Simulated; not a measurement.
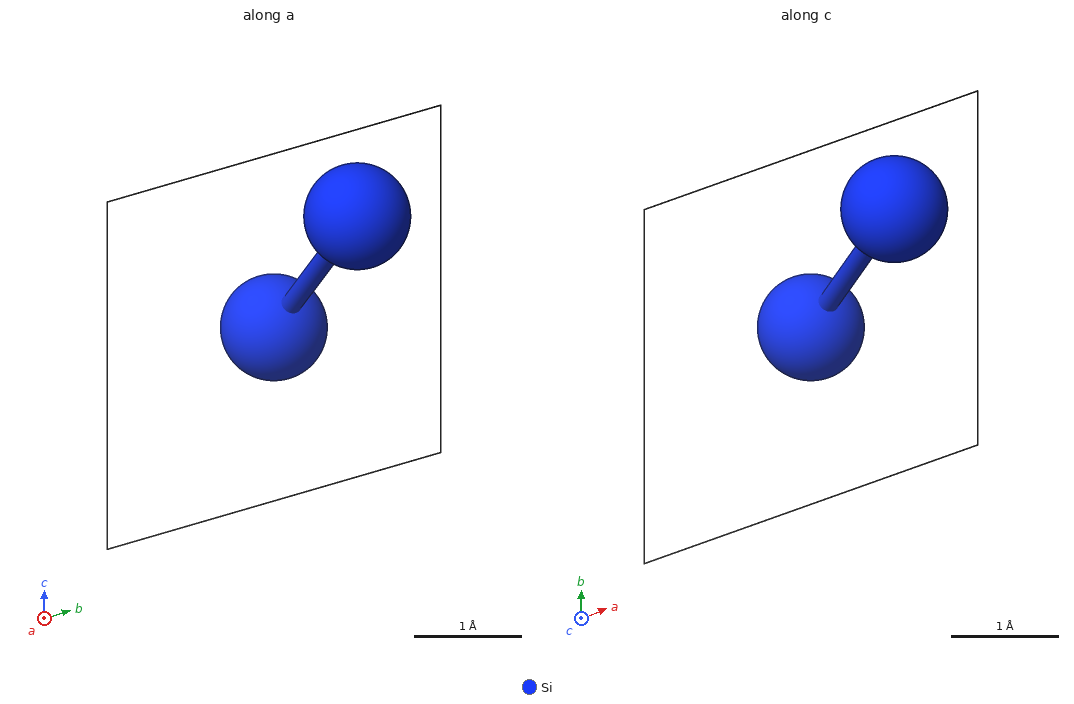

A ball-and-stick picture of a crystal structure, seen along the a axis and along the c axis. Atoms at the boundary of the simulation cell (the box) are drawn once for each face, edge or corner they touch.

Input for the calculation:
```yaml
crystal:
  lattice:
    - [0.0, 2.830989555, 2.7221053413]
    - [2.6132211276, 0.0, 2.7221053413]
    - [2.6132211276, 2.830989555, 0.0]
  atoms:
    - { symbol: Si, position: [0.5, 0.5, 0.5] }
    - { symbol: Si, position: [0.75, 0.75, 0.75] }
basis:
  ecutwfc: 500
kpoints:
  mp_grid: { grid: [8, 8, 8] }
hamiltonian:
  xc: r2scan
scf:
  occupations: { method: gaussian, width: 0.05 }
output:
  forces: true
  stress: true
  eigenvalues: true
```
Run as:
```sh
dft run input.yaml --threads 1 --pin off --max-ram 2560MiB --backend cpu --events-out ev --progress --plain --runs-dir out
```

Results below were computed with DFT r2SCAN, scalar-relativistic, plane waves, PAW; the settings were plane-wave cutoff 500 eV, Brillouin-zone sampling on an 8×8×8 mesh, Gaussian smearing of 0.05 eV, no spin polarisation.

**Classify it as metallic or gapped, with the value.**

A semiconductor at this level, with a gap of 0.14 eV on the k-mesh (the true edges may lie between mesh points, so the gap can be somewhat smaller).

**Under what pressure is the structure?**

The computed pressure is 0.0 GPa, close to zero. The stress isn't hydrostatic: its largest component is 4.5 GPa in size.

Its origin is a measured structure from the Crystallography Open Database. The cell was then strained or its atoms displaced on purpose. It was run through an electronic-structure code as a DFT input.

Cost: the r2SCAN single point behind this (2 atoms in its input) took 4 s (wall time) on one thread of Intel Xeon at 2.7 GHz, with a peak memory of 0.45 GiB. The host was shared, so the time is rough. The program was a development build.
